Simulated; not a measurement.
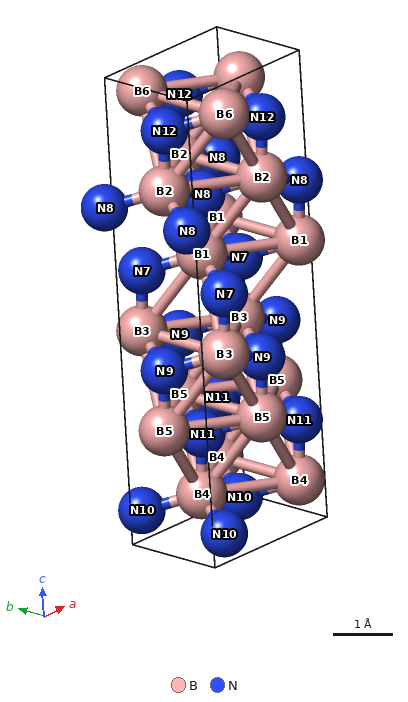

The input geometry (ball-and-stick view of the cell 2 times as large as that of the calculation, set on its symmetry axes, seen at an oblique angle; atoms are numbered from 1 in the order of the input).

## Run report: BN, single-point calculation

BN (Cm, 12 atoms in the cell), computed with DFT, r2SCAN, plane waves, PAW, no spin polarisation.

The structure derives from a Materials Project entry. Some settings of this run were made unusual or wrong on purpose. Figures and captions count atoms from 1; the log counts them from 0 in places.

Input
```yaml
crystal:
  lattice:
    - [1.26336963, -1.26336963, 0.0]
    - [1.26336963, 0.0, -1.26336963]
    - [6.94853295, 4.10595129, 4.10595129]
  atoms:
    - { symbol: B, position: [0.70315, -0.29685, 0.3958] }
    - { symbol: B, position: [0.1614833333, 0.1614833333, 0.2291333333] }
    - { symbol: B, position: [0.2448166667, 0.2448166667, 0.5624666667] }
    - { symbol: B, position: [0.32815, 0.32815, 0.8958] }
    - { symbol: B, position: [-0.2135166667, -0.2135166667, 0.7291333333] }
    - { symbol: B, position: [0.6198166667, 0.6198166667, 0.0624666667] }
    - { symbol: "N", position: [0.3385666667, 0.3385666667, 0.4374666667] }
    - { symbol: "N", position: [-0.2031, -0.2031, 0.2708] }
    - { symbol: "N", position: [-0.1197666667, -0.1197666667, 0.6041333333] }
    - { symbol: "N", position: [-0.0364333333, -0.0364333333, 0.9374666667] }
    - { symbol: "N", position: [-0.5781, -0.5781, 0.7708] }
    - { symbol: "N", position: [0.2552333333, 0.2552333333, 0.1041333333] }
basis:
  ecutwfc: 500
kpoints:
  mp_grid: { grid: [10, 10, 2] }
hamiltonian:
  xc: r2scan
scf:
  occupations: { method: gaussian, width: 0.05 }
  max_iter: 75
output:
  forces: true
  eigenvalues: true
  stress: true
```

Launch command:
```bash
dft run input.yaml --threads 2 --pin off --max-ram 5120MiB --backend cpu --events-out ev --progress --plain --runs-dir out
```

What the program printed
```
Engine: dft, aarch64-unknown-linux-gnu
Pseudopotentials: kind: paw
Pseudopotential: B, paw, valence charge 3, recommended cutoff 500 eV (meta_gga), B.paw
Pseudopotential: N, paw, valence charge 5, recommended cutoff 500 eV (meta_gga), N.paw
Functional definition: r2SCAN
  parameter k0 = 0.174
  parameter k1 = 0.065
  parameter a1 = 4.9479
  exchange = r2scan_x(k0 = k0, k1 = k1, a1 = a1)
  correlation = r2scan_c
Crystal: 12 atoms, lattice volume = 24.198 Å³
Basis set: ecut = 500 eV, 627 PW (Γ), exchange–correlation on 60×60×288 points (64 copies of the dense FFT grid, shifted against one another)
Bands: 36, of which v1, the nominal top of the filled ones, is band 24 counted from 1 (23 counted from 0)
Symmetry: 2 space group operations
Space group: Cm (ITA 8), of the structure as read, at distance tolerance 2.9e-5 Å
k-points: 62 of 200 (time reversal used)
Non-local potential: B, projectors of the file, l = 0: 2, l = 1: 2, l = 2: 1
Non-local potential: N, projectors of the file, l = 0: 2, l = 1: 2, l = 2: 1
PAW form: soft (Blöchl's): semilocal exchange-correlation on the pseudo side does not see the compensation charge
PAW frozen core: B, regenerated for the run's functional (the file was generated under x = pbe(κ = 0.804, μ = 0.2195149727645171), c = pbe(β = 0.06672455060314922))
PAW frozen core: N, regenerated for the run's functional (the file was generated under x = pbe(κ = 0.804, μ = 0.2195149727645171), c = pbe(β = 0.06672455060314922))
PAW one-centre angular grid: B, 302 points (default); XC on 160 Gauss nodes
PAW one-centre angular grid: N, 302 points (default); XC on 160 Gauss nodes
Initial density: superposition of atomic densities (neutral atoms: chi_scale 0, normalization atom), corrected by the library's trained network
Initial wavefunctions: pseudopotential atomic-orbital guess
Functional: x = r2scan, c = r2scan; τ floored in thin density (d = 2e-4 eV/Å³)
SCF iter   1: F=—  HF=-3098.714432 eV  |F-HF|=—  |Δ(HF+E_count)|=         —  Δρ=5.55e-1  dr2=3.72e1  dr2_τ=2.62e1  ethr=1.77e-3  ⟨swp⟩=10.0  Hψ=15651  notcnv=0  defer=147
preconditioner: auto → none  [insulator: Δε(μ)=0.051 eV  Ē_g=33.198 eV  σ=0.050 eV  W_gap=0.51  n_scr=8 (ndim 8)  ℏωp=52.3 eV  f_vac=0.000  D(μ)=0.24/eV (n_scr^D=2)  ε∞_Penn≈3.5]
SCF iter   2: F=—  HF=-3093.592950 eV  |F-HF|=—  |Δ(HF+E_count)|=    5.12e0  Δρ=2.21e-1  dr2=3.11e1  dr2_τ=1.83e0  ethr=1.77e-3  ⟨swp⟩=7.5  Hψ=8417  notcnv=0  defer=357
SCF iter   3: F=—  HF=-3095.211619 eV  |F-HF|=—  |Δ(HF+E_count)|=    1.62e0  Δρ=1.50e-1  dr2=2.51e1  dr2_τ=9.59e-1  ethr=1.77e-3  ⟨swp⟩=7.2  Hψ=7898  notcnv=0  defer=346
SCF iter   4: F=—  HF=-3092.591879 eV  |F-HF|=—  |Δ(HF+E_count)|=    2.62e0  Δρ=6.08e-2  dr2=1.05e0  dr2_τ=9.39e-2  ethr=1.77e-3  ⟨swp⟩=6.5  Hψ=6528  notcnv=0  defer=366
SCF iter   5: F=—  HF=-3092.777687 eV  |F-HF|=—  |Δ(HF+E_count)|=   1.86e-1  Δρ=2.78e-2  dr2=1.78e-1  dr2_τ=2.30e-2  ethr=1.77e-3  ⟨swp⟩=4.8  Hψ=4444  notcnv=0  defer=251
automatic band count: iteration 5 solves 34 bands in place of 36: the levels show a gap, and the empty bands left out lie too high to hold charge; the band table lists the bands solved (type scf.n_extra_bands for more)
SCF iter   6: F=—  HF=-3092.849528 eV  |F-HF|=—  |Δ(HF+E_count)|=   7.18e-2  Δρ=8.32e-3  dr2=4.61e-2  dr2_τ=4.96e-3  ethr=3.71e-4  ⟨swp⟩=6.0  Hψ=5332  notcnv=0  defer=192
automatic band count: iteration 6 solves 33 bands in place of 34: the levels show a gap, and the empty bands left out lie too high to hold charge; the band table lists the bands solved (type scf.n_extra_bands for more)
SCF iter   7: F=—  HF=-3092.840541 eV  |F-HF|=—  |Δ(HF+E_count)|=   8.99e-3  Δρ=4.13e-3  dr2=2.47e-3  dr2_τ=3.83e-4  ethr=9.60e-5  ⟨swp⟩=4.5  Hψ=3706  notcnv=0  defer=204
SCF iter   8: F=—  HF=-3092.840069 eV  |F-HF|=—  |Δ(HF+E_count)|=   4.71e-4  Δρ=1.58e-3  dr2=1.31e-4  dr2_τ=5.05e-5  ethr=5.14e-6  ⟨swp⟩=2.6  Hψ=3876  notcnv=0  defer=142
automatic band count: iteration 8 solves 32 bands in place of 33: the levels show a gap, and the empty bands left out lie too high to hold charge; the band table lists the bands solved (type scf.n_extra_bands for more)
SCF iter   9: F=—  HF=-3092.840206 eV  |F-HF|=—  |Δ(HF+E_count)|=   1.37e-4  Δρ=4.47e-4  dr2=2.30e-5  dr2_τ=3.16e-6  ethr=2.73e-7  ⟨swp⟩=2.2  Hψ=3338  notcnv=0  defer=142
SCF iter  10: F=—  HF=-3092.840209 eV  |F-HF|=—  |Δ(HF+E_count)|=   2.61e-6  Δρ=7.27e-5  dr2=7.58e-7  dr2_τ=1.04e-7  ethr=4.79e-8  ⟨swp⟩=2.6  Hψ=3596  notcnv=0  defer=142
SCF iter  11: F=—  HF=-3092.840209 eV  |F-HF|=—  |Δ(HF+E_count)|=   1.67e-7  Δρ=2.42e-5  dr2=1.75e-7  dr2_τ=2.35e-8  ethr=1.58e-9  ⟨swp⟩=2.6  Hψ=4014  notcnv=0  defer=142
SCF iter  12: F=-3092.840209 eV  HF=-3092.840209 eV  |F-HF|=1.31e-8  |Δ(HF+E_count)|=   3.06e-8  Δρ=6.78e-6  dr2=1.66e-8  dr2_τ=2.42e-9  ethr=2.08e-10  ⟨swp⟩=19.7  Hψ=13959  notcnv=0
SCF 1 converged in 12 iterations: F = -3092.840209 eV  dr2 = 1.66e-8
  greatest PAW one-centre occupation: 0.985 electrons in one spin orbital (limit 2), on the N atom at site 11 (counted from 0), in its partial waves of l = 0
```

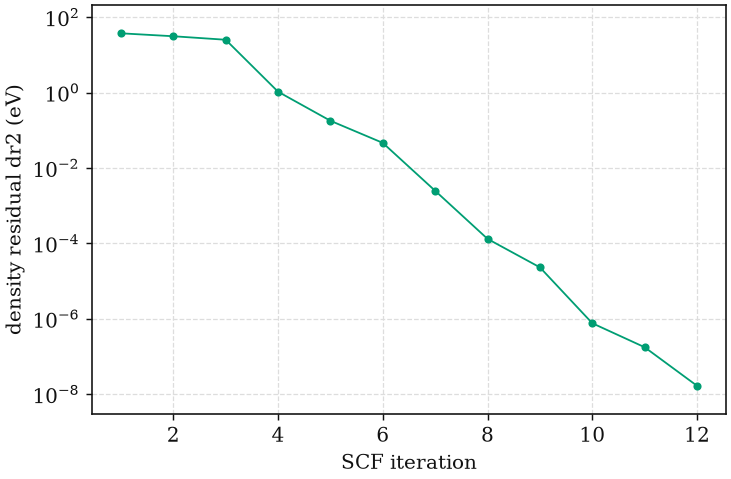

Convergence of the self-consistent field: density residual dr2 against the SCF iteration. The residual falls at every step.

```
SCF converged after 12 iterations
Free energy (F): -3092.840209 eV
Harris-Foulkes:  -3092.840209 eV  (|F-HF|=1.31e-8)
Internal energy: -3092.840209 eV  (E = F + TS)
E sigma→0 (E₀):  -3092.840209 eV
Fermi energy:    41.168432 eV
--- Per-component energies (eV) ---
  E_band       = 1050.915774
  E_kinetic    = 1678.372748
  E_local      = -370.353385  (includes V_loc(G=0)·N_el)
  E_nonlocal   = 522.050880
  E_hartree    = 157.199773
  E_xc         = -656.382747
  E_vxc        = -918.212192  (∫ρ·V_xc dr)
  E_paw        = -1336.379355  (= ΣΔE_a)
  E_vpaw       = -226.940651  (= ΣTr[D̂ρ^β])
  E_aug_tail   = 0.000130  (compensation charges beyond the density's cutoff)
  E_vtau       = 51.598895  (kinetic-family band-sum trace: ∫τ·v_τ [+ j·A + Jᵃ·Aᵃ] dr)
  E_ewald      = -3087.060213
  E_core_change = -0.288040  (= ΣΔE_core)
  E_smearing   = -0.000000  (= −TS)
  E_closure    = -0.000000  (closes the sum)
  Σ components = -3092.840209   (vs F -3092.840209, Δ=0.00e0)
--- Forces (eV/Å), atoms counted from 1 ---
  atom   1  B      0.01154416     0.00746220     0.00746220
  atom   2  B      0.19861048     0.46494327     0.46494327
  atom   3  B     -0.02483641    -0.02506751    -0.02506751
  atom   4  B     -0.50040374    -0.40989015    -0.40989015
  atom   5  B     -0.10151594    -0.05313292    -0.05313292
  atom   6  B     -8.26192012   -11.89414583   -11.89414583
  atom   7  N      0.00153355    -0.00176655    -0.00176655
  atom   8  N      0.09259549     0.09370594     0.09370594
  atom   9  N     -0.01159456     0.01268706     0.01268706
  atom  10  N      7.20678264     7.86768498     7.86768498
  atom  11  N     -0.42523378    -0.13246593    -0.13246593
  atom  12  N      1.81471082     4.07023687     4.07023687
  max |Σ_I F_I| component: 2.73e-4 eV/Å
--- Stress (GPa, compression-positive) ---
     2626.348047     -15.252143     -15.252143
      -15.252119    2637.889557     -34.690455
      -15.252119     -34.690455    2637.889557
  P = ⅓ Tr σ = 2634.0424 GPa (26340.424 kbar)
--- Band table (eV; the first three rows and the last of 62) ---
  k-point 0: bands = ["-0.9025", "0.3561", "0.5729", "4.1611", "4.2869", "8.3575", "14.7773", "21.2188", "21.6633", "31.7080", "32.4333", "33.5034", "33.7173", "34.0977", "34.4696", "34.5531", "35.2595", "35.9051", "36.9664", "37.2140", "37.7766", "38.4242", "38.8672", "39.6381", "52.5400", "53.3920", "53.4869", "54.2607", "54.3729", "55.8316", "56.1052", "56.1163"]
  k-point 1: bands = ["-0.7267", "-0.3539", "1.9818", "2.1322", "6.6782", "6.8213", "16.8335", "17.2217", "26.3337", "26.9056", "33.6567", "33.7410", "33.7796", "34.2973", "34.8080", "35.5901", "35.7760", "36.4627", "36.6517", "37.0953", "37.7846", "38.2249", "38.4595", "38.6882", "52.3450", "52.9259", "54.6112", "54.9870", "55.3797", "55.8029", "55.9205", "56.0239"]
  k-point 2: bands = ["-0.4826", "0.6698", "1.1105", "4.2980", "5.0395", "8.8283", "15.0614", "20.9310", "22.4313", "31.0853", "31.4478", "31.6914", "32.1793", "32.4440", "32.9055", "33.5303", "34.0112", "34.3730", "35.1926", "36.3394", "36.9152", "37.2877", "38.0690", "39.0647", "52.6520", "54.0575", "54.2339", "54.3559", "54.8767", "55.8354", "56.4819", "56.8131"]
  k-point 61: bands = ["7.7620", "8.4817", "9.6246", "9.9897", "11.4839", "12.6987", "15.2651", "15.8548", "17.0297", "17.9356", "19.8890", "20.6921", "22.5081", "24.0892", "25.0943", "25.2093", "27.8449", "28.1167", "28.1808", "28.9426", "32.4028", "32.5841", "32.7574", "34.7465", "43.7108", "46.1647", "49.8341", "50.9563", "52.3059", "54.4721", "56.4806", "57.4556"]
```

Outcome

- outcome: converged
- space group (tolerance 0.01 Å): Cm (8)
- electrons treated: 48
- free energy: −3092.8402 eV
- Fermi energy: 41.168 eV
- gap on the k-point mesh: 3.06 eV
- pressure: 2634.04 GPa
- largest force (length of the vector): 18.740 eV/Å
- hardware: 2 threads of Arm Neoverse V2, 24 GiB of memory available, shared host
- wall time: 10 s (CPU time 20 s)
- peak memory: 0.36 GiB

Diagnosis

This input holds a deliberate fault: a lattice far too small (`crystal.lattice`). The atoms are squeezed together and the pressure is enormous. The run converged all the same; its numbers are those of the faulty input and shouldn't be used.
